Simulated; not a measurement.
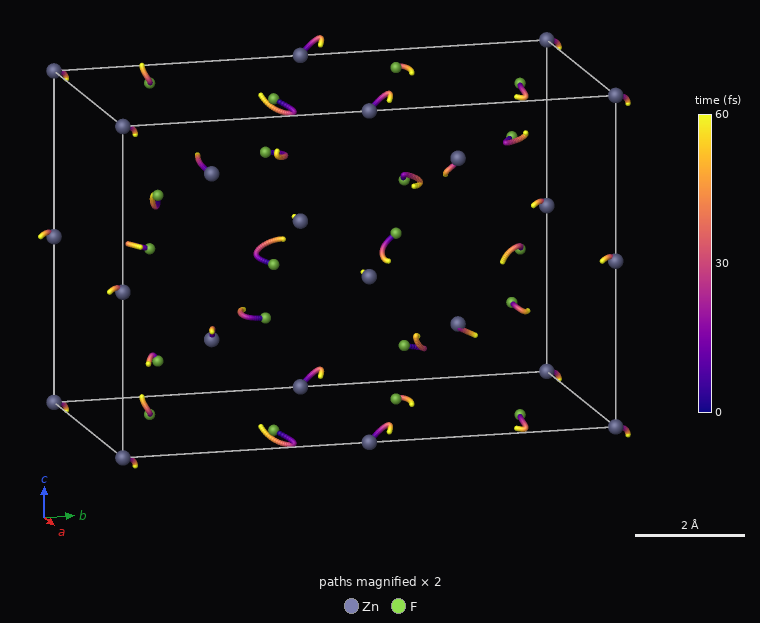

Molecular dynamics of a 24-atom cell of ZnF2 (built on the measured structure type), 60 fs long. Dots mark each atom's position at evenly spaced times, coloured by time; spheres stand at the starting positions. The excursions are magnified 2 times. Seen slightly off an axis in the simulation cell.

Method: DFT, r2SCAN, plane waves, PAW. Set-up: plane-wave cutoff 500 eV; k-point mesh 4 × 2 × 2; Fermi-Dirac smearing 0.086 eV; constant energy (NVE); velocities drawn for 1000 K; time step 2 fs.

### Describe the motion.

Root-mean-square distances from the starting positions over the second half, with the common drift of all atoms taken out: Zn 0.21 Å, F 0.18 Å. The run lasts only 60 fs, too short to tell vibration from diffusion. The mean temperature in the second half is 419 K (standard deviation 77 K). The first frame carries almost no forces, so kinetic energy first flows into potential energy: the temperature drops from 1000 to 385 K within 20 fs, and without a thermostat its mean stays below the start. The potential energy still changes at the end, so equilibrium isn't shown. The potential energy in the second half lies on average 72.2 meV per atom above the first frame. The total energy stays between 0 and 0.42 meV per atom of its start. A straight-line fit has a slope that amounts to +0.11 meV per atom over 60 fs (0.2 % of the mean kinetic energy), and the ripple about it is 0.4 % of the kinetic energy's fluctuation. With a drift under 2 % and a ripple under 7 %, the integration is accurate.

Cost: 3.1 min on 4 threads of Intel(R) Xeon(R) Gold 6455B (Sapphire Rapids), on a shared host, peak memory 1.8 GiB.
